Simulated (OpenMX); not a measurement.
**Energy of CS₂ along an even scaling of the cell**

System: CS₂ (Cmce, 6 atoms in the cell).
Method: Kohn-Sham DFT of a periodic cell, LDA, OpenMX 2013 LDA set, no spin polarisation (OpenMX 3.8.5).

The 7 runs differ only in the geometry, by an even scaling of the cell at fixed fractional positions. The structure derives from a Materials Project entry.

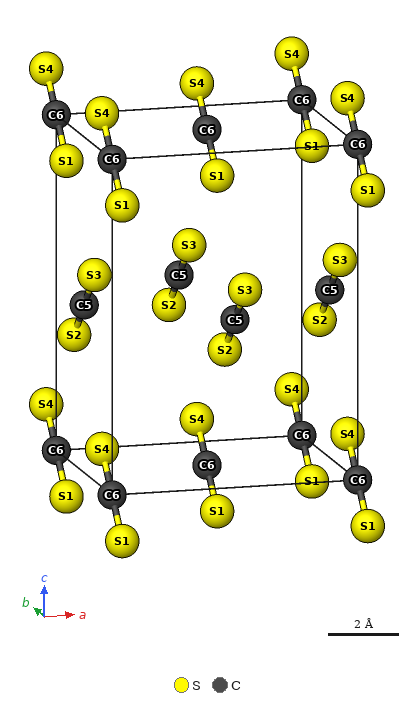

Figure 1. The structure of run 4 (ball-and-stick view of the cell 2 times as large as that of the calculation, set on its symmetry axes, seen slightly off an axis; atoms are numbered from 1 in the order of the input). An atom can appear more than once, as a periodic image.

### Input of run 4
```
System.CurrrentDirectory             ./
System.Name                          CS2
DATA.PATH                            ./DFT_DATA13
level.of.stdout                      1
level.of.fileout                     1
Species.Number                       2
<Definition.of.Atomic.Species
  S   S7.0-s2p2d1f1          S_CA13
  C   C6.0-s2p2d1            C_CA13
Definition.of.Atomic.Species>

Atoms.Number                         6
Atoms.SpeciesAndCoordinates.Unit     FRAC
<Atoms.SpeciesAndCoordinates
    1  S     0.1815210000    0.8184790000    0.8868670000   3.000  3.000
    2  S     0.3184790000    0.6815210000    0.3868670000   3.000  3.000
    3  S     0.6815210000    0.3184790000    0.6131330000   3.000  3.000
    4  S     0.8184790000    0.1815210000    0.1131330000   3.000  3.000
    5  C     0.5000000000    0.5000000000    0.5000000000   2.000  2.000
    6  C     0.0000000000    0.0000000000    0.0000000000   2.000  2.000
Atoms.SpeciesAndCoordinates>

Atoms.UnitVectors.Unit               Ang
<Atoms.UnitVectors
     3.6457880000   -2.9943140000    0.0000000000
     3.6457880000    2.9943140000    0.0000000000
     0.0000000000    0.0000000000    9.8512570000
Atoms.UnitVectors>

scf.XcType                           LDA
scf.SpinPolarization                 off
scf.ElectronicTemperature            580.226
scf.energycutoff                     300.0
scf.maxIter                          100
scf.EigenvalueSolver                 band
scf.Kgrid                            7 7 3
scf.Mixing.Type                      rmm-diisk
scf.Init.Mixing.Weight               0.05
scf.Min.Mixing.Weight                0.001
scf.Max.Mixing.Weight                0.3
scf.Mixing.History                   25
scf.Mixing.StartPulay                8
scf.criterion                        1.0e-8
scf.stress.tensor                    on
MD.Type                              nomd
Band.dispersion                      on
Band.Nkpath                          12
<Band.kpath
    8   0.000000  0.000000  0.000000    0.418637 -0.418637  0.000000  G X
    5   0.418637 -0.418637  0.000000    0.000000 -0.500000  0.000000  X S
    4   0.000000 -0.500000  0.000000    0.000000 -0.500000 -0.500000  S R
    5   0.000000 -0.500000 -0.500000    0.418637 -0.418637 -0.500000  R A
    8   0.418637 -0.418637 -0.500000    0.000000  0.000000 -0.500000  A Z
    4   0.000000  0.000000 -0.500000    0.000000  0.000000  0.000000  Z G
    8   0.000000  0.000000  0.000000   -0.500000 -0.500000  0.000000  G Y
    4  -0.500000 -0.500000  0.000000   -0.418637 -0.581363  0.000000  Y X1
    4  -0.418637 -0.581363  0.000000   -0.418637 -0.581363 -0.500000  X1 A1
    4  -0.418637 -0.581363 -0.500000   -0.500000 -0.500000 -0.500000  A1 T
    4  -0.500000 -0.500000 -0.500000   -0.500000 -0.500000  0.000000  T Y
    8   0.000000  0.000000 -0.500000   -0.500000 -0.500000 -0.500000  Z T
Band.kpath>
```

Command:
```bash
openmx CS2.dat -nt 1 > CS2.std
```

Run 5 has the same physical settings and fractional positions; its lattice vectors (Å) are:
```
   3.669933   -3.014144    0.000000
   3.669933    3.014144    0.000000
   0.000000    0.000000    9.916499
```

### Results, with one run withheld

```tsv
run	volume per atom (Å³)	free energy per atom, from the lowest run given (meV)	gap on the mesh (eV)
1	33.697	17.91	3.52
2	34.414	7.49	3.51
3	35.131	1.66	3.50
4	35.848	0.00	3.48
5	36.564	?	?
6	37.281	7.75	3.44
7	37.998	16.52	3.42
```

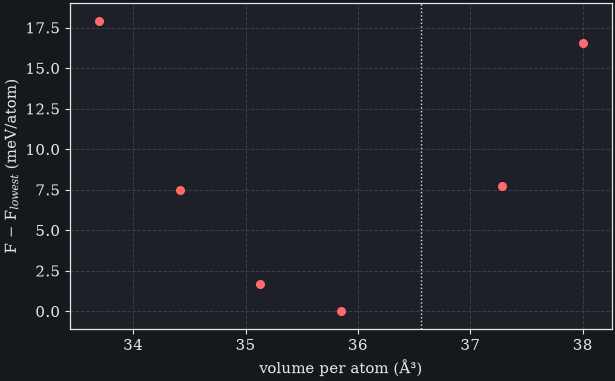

Figure 2. Free energy per atom of the runs given; the dotted line marks run 5.

Fit the runs given and predict run 5.

A cubic polynomial in V^(−2/3) (the Birch–Murnaghan form), fitted to the 6 runs given, misses them by under 0.01 meV per atom. With x = V^(−2/3) − 0.09228 Å⁻², it reads F = 0.040806 + 514.01 x + 1.2646e+06 x² − 2.4704e+06 x³ (meV per atom). At run 5 it gives 2.14 meV per atom, and the run itself gives 2.14. The fit has its minimum at 35.791 Å³ per atom, where V d²F/dV² gives 42.7 GPa. Cell shape and fractional positions are held, so this is the stiffness under even scaling; the relaxed bulk modulus wasn't computed and can be far lower in a crystal of layers, chains or molecules like this one. The gap on the mesh goes, without turning, from 3.52 eV in run 1 to 3.42 eV in run 7; run 5 has 3.46 eV. These are gaps of this functional on this mesh, which can miss the band edges; they aren't the measured gap.

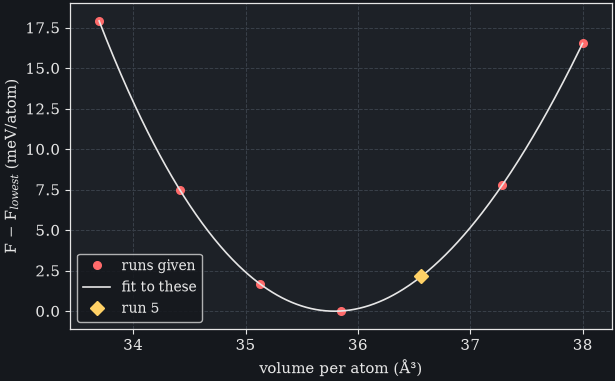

Figure 3. The fit and the withheld run.

### Some lines of the output (run 5)
```
[...]
  Cell_Volume =   1480.495446080923 (Bohr^3)
        Total energy (Hartree) at MD = 1
   kloop=0
   kloop=1
   kloop=73
```

Notes: With a small basis of atomic orbitals these values can differ much from converged plane-wave results.

Wall time of the runs with 6 atoms in the input: LDA single point (6 runs), 1.7 to 1.9 min each; LDA band structure, 2.2 min. They ran on one thread of Intel Xeon 6975P-C (Granite Rapids). Each time covers all that its run computed. The hosts were shared, so the times are rough.
